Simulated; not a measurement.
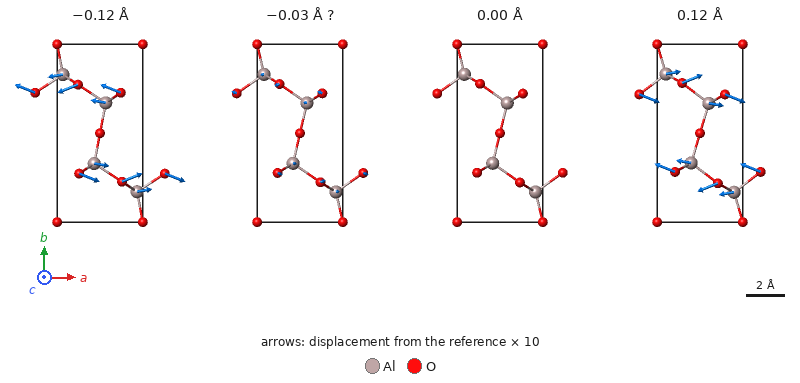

A scan of a crystal of Al2O3 (Pnnm): a normal mode at the zone centre is frozen in with the cell fixed, the amplitude being the largest displacement of an atom. The picture is a ball-and-stick view of the cell of the calculation, repeated 1 × 1 × 1 with one cell outlined, seen along the c axis. Blue arrows: displacements from the reference.

The calculation used DFT r2SCAN, scalar-relativistic, plane waves, PAW. Set-up: plane-wave cutoff 500 eV; k-point mesh 6 × 4 × 8; occupations gaussian; smearing width 0.05 eV; no spin polarisation. Energies (free energies at the smearing named) are counted from the relaxed crystal.

| largest displacement (Å) | ΔE (meV/cell) |
| --- | --- |
| −0.120 | 9.9 |
| −0.090 | 5.9 |
| −0.060 | 2.8 |
| −0.030 | ? |
| 0.000 | 0.0 |
| 0.030 | 0.9 |
| 0.060 | 3.6 |
| 0.090 | 8.5 |
| 0.105 | 11.8 |
| 0.120 | 15.9 |

> One row is withheld. What is its energy?

A straight line between the two neighbours gives 1.4 meV/cell. A cubic through the four nearest rows (−0.090, −0.060, 0.000, 0.030) gives, with Lagrange weights, (−0.1667)(5.9) + (0.6667)(2.8) + (0.6667)(0.0) + (−0.1667)(0.9) = 0.7 meV/cell. The calculation gives 0.7 meV/cell, so the cubic is right to the digits shown and the straight line 0.7 meV/cell too high, as the curve bends upwards here.

The whole profile:

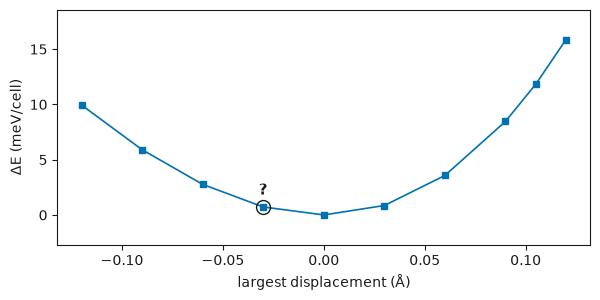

Wall-clock times, where recorded: r2SCAN single point (10 runs, 10 atoms), 18 to 21 s each; r2SCAN phonon run, 6.7 min. They ran on 2 threads of Intel Xeon Platinum 8259CL (Skylake/Cascade Lake) or Intel Xeon Platinum 8488C (Sapphire Rapids). Each time covers all that its run computed. The hosts were shared with other jobs. The program was a development build.
